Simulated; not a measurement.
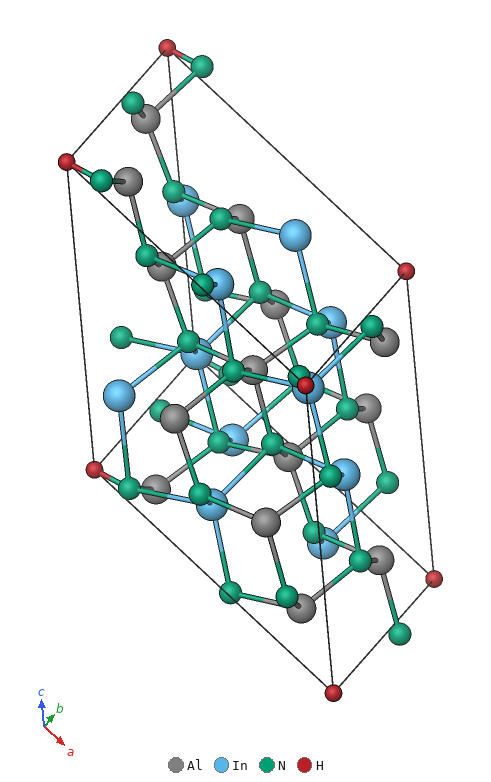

Ball-and-stick drawing of the structure, looking slightly off an axis. The simulation cell is outlined; an atom on or near a face, edge or corner is repeated at each equivalent position.

The compound is Al10In10HN20. Space group: P1, with no symmetry beyond the lattice. Content of the cell: 10 Al, 10 In, 1 H, 20 N (Z = 1). The neighbours of Al are four N in a distorted tetrahedral arrangement. Each In atom has four N in a distorted tetrahedral arrangement around it. H bonds to one N. The bonds build a three-dimensional framework.

It goes back to a structure listed in the Materials Project, repeated into a supercell with a point defect put in. The atoms were relaxed in a fixed cell with the program, DFT PBE, scalar-relativistic, plane waves, PAW.

The PBE relaxation behind this (41 atoms in its input) took 6.3 min of wall time on 4 threads of Arm Neoverse V1, with a peak memory of 1.9 GiB. The host was shared with other jobs. The program was a development build.
